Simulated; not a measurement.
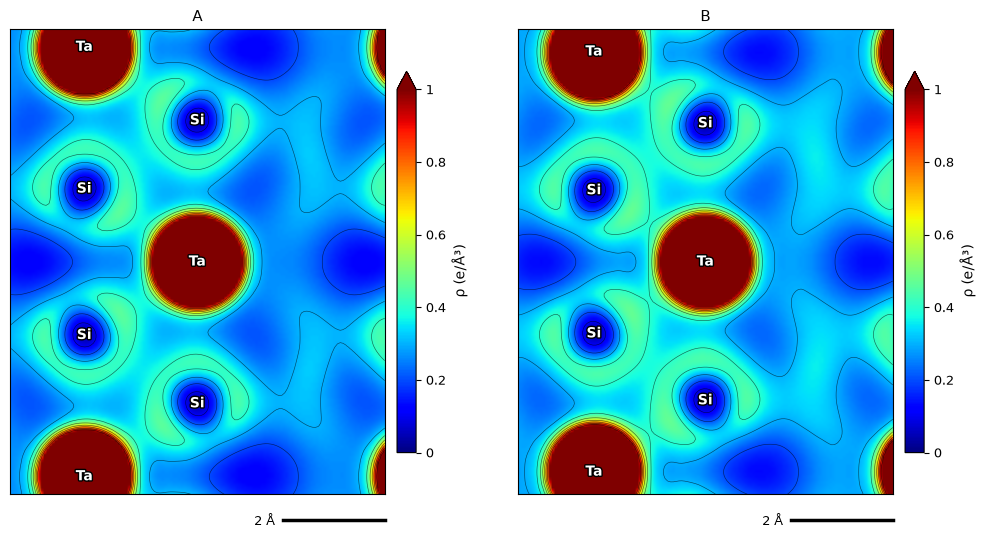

TaSi$_{2}$. The valence charge density (pseudo) of two cells that differ in size and shape, on the (110) plane of each (indices in the axes of the calculation cell), at one length scale and on one colour scale: A has 15.2 Å³ an atom and B 14.3.

Space group P6₂22; computed without spin polarisation.

All numbers below come from DFT PBEsol, scalar-relativistic, plane waves, PAW.

Core electrons are frozen (PAW), and the valence fields are smoothed inside the atomic spheres.

> What changes from the larger cell to the smaller?

From the larger cell to the smaller, the shortest Ta–Si contact goes from 2.64 to 2.60 Å, and the density at its midpoint from 0.37 to 0.4 e/Å³; the pressure goes from −10 to 0.0 GPa.

Time and hardware: of two timed runs behind this (inputs of 9 atoms), the shorter took 88 s of wall time and the longer 2.7 min, on 2 threads of Arm Neoverse V2. The hosts were shared with other jobs. The program was a development build.
